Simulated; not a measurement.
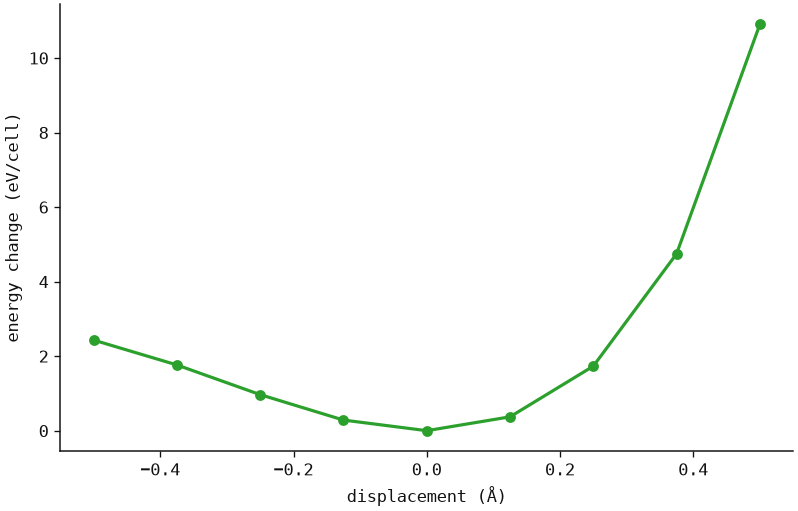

Plotted: energy change against displacement for BN, space group R3m (No. 160).

The given structure:
```yaml
crystal:
  lattice:
    - [1.25112, 0.72234, 3.37293]
    - [-1.25112, 0.72234, 3.37293]
    - [0.00000, -1.44467, 3.37293]
  atoms:
    - { symbol: B, position: [0.99967, 0.99967, 0.99967] }
    - { symbol: N, position: [0.33276, 0.33276, 0.33276] }
```

How it was computed, with an electronic-structure code: all atoms of one element of a crystal moved along a line, all else fixed, by plane-wave density functional theory with PAW datasets, free energies less that of the undisturbed cell, pressure positive in compression; scalar-relativistic. Level: PBE with D3(BJ), no spin polarisation.

wave cutoff 420 eV; k mesh 12×12×12; occupations Gaussian; smearing width 0.05 eV; k shift (0, 0, 0) (mesh steps); start as given; moved element B; direction (−0.866, −0.5, −0.0017) (Cartesian unit vector).

From this curve and the settings, what does the calculation give for the force along the direction (sum over moved atoms), pressure and gap on the k mesh at the same points?

The force along the direction (sum over moved atoms) goes from 4.4 eV/Å at displacement −0.500 Å to −68.5 eV/Å at 0.500 Å, not monotonically, with a high of 6.3 eV/Å at −0.250 Å, and changes sign near 0.00 Å. The pressure goes from 48 GPa at displacement −0.500 Å to 169 GPa at 0.500 Å, not monotonically, with a low of 1 GPa at 0.000 Å. The gap on the k mesh stays open and runs from 1.253 eV at displacement −0.500 Å to 3.791 eV at 0.500 Å, with its largest value, 4.289 eV, at 0.000 Å.

```json
{"displacement (Å)": "-0.500", "force along the direction (sum over moved atoms) (eV/Å)": "4.4", "pressure (GPa)": "48", "gap on the k mesh (eV)": "1.253"}
{"displacement (Å)": "-0.375", "force along the direction (sum over moved atoms) (eV/Å)": "6.1", "pressure (GPa)": "34", "gap on the k mesh (eV)": "1.316"}
{"displacement (Å)": "-0.250", "force along the direction (sum over moved atoms) (eV/Å)": "6.3", "pressure (GPa)": "18", "gap on the k mesh (eV)": "2.136"}
{"displacement (Å)": "-0.125", "force along the direction (sum over moved atoms) (eV/Å)": "4.2", "pressure (GPa)": "6", "gap on the k mesh (eV)": "3.707"}
{"displacement (Å)": "0.000", "force along the direction (sum over moved atoms) (eV/Å)": "0.0", "pressure (GPa)": "1", "gap on the k mesh (eV)": "4.289"}
{"displacement (Å)": "0.125", "force along the direction (sum over moved atoms) (eV/Å)": "-6.4", "pressure (GPa)": "8", "gap on the k mesh (eV)": "3.392"}
{"displacement (Å)": "0.250", "force along the direction (sum over moved atoms) (eV/Å)": "-16.2", "pressure (GPa)": "32", "gap on the k mesh (eV)": "2.017"}
{"displacement (Å)": "0.375", "force along the direction (sum over moved atoms) (eV/Å)": "-33.9", "pressure (GPa)": "82", "gap on the k mesh (eV)": "2.138"}
{"displacement (Å)": "0.500", "force along the direction (sum over moved atoms) (eV/Å)": "-68.5", "pressure (GPa)": "169", "gap on the k mesh (eV)": "3.791"}
```

Limits of the calculation: atoms far too close at some points of the scan; reference crystal is not relaxed.

Time and hardware: 9 of the runs behind this (PBE+D3(BJ) single point; inputs of 2 atoms) took 2.6 to 6.9 s of wall time each (median 6.4 s), on one thread (processor not recorded). Launch command: `dft run input.yaml --threads 1 --pin off --max-ram 1228MiB --backend cpu --events-out ev --progress --plain --runs-dir out`. The program was a development build.
